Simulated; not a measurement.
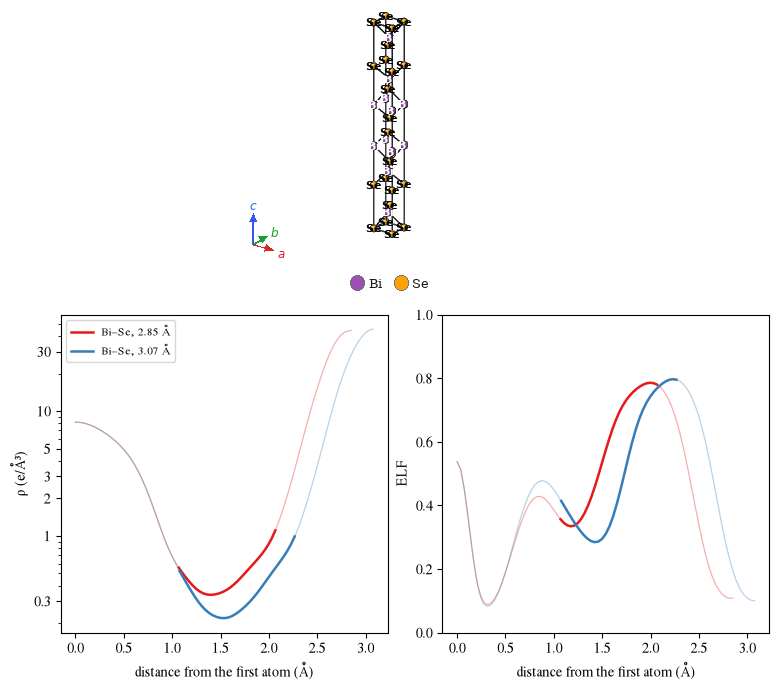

*Bi2Se3. Valence pseudo-density and electron localisation function along straight lines between neighbouring atoms. Thin, pale parts lie inside the atomic spheres. The structure is drawn too.*

Space group R-3m.

Theory: Kohn-Sham DFT of a periodic cell, PBEsol, built-in PAW.

Core electrons are frozen (PAW), and the valence fields are smoothed inside the atomic spheres.

What can be read from the curves?

Answer. Bi–Se (2.85 Å): the density is about 0.34 e/Å³ at the midpoint; the ELF is about 0.45 at the midpoint and 0.35 at its lowest between the atoms.
Bi–Se (3.07 Å): ρ is about 0.22 e/Å³ halfway; the ELF is about 0.30 at the midpoint.

Cost: a run of the PBEsol single point behind this took 7.7 s (wall time) on 2 threads of Intel Xeon 6975P-C (Granite Rapids). Shared host; development build.
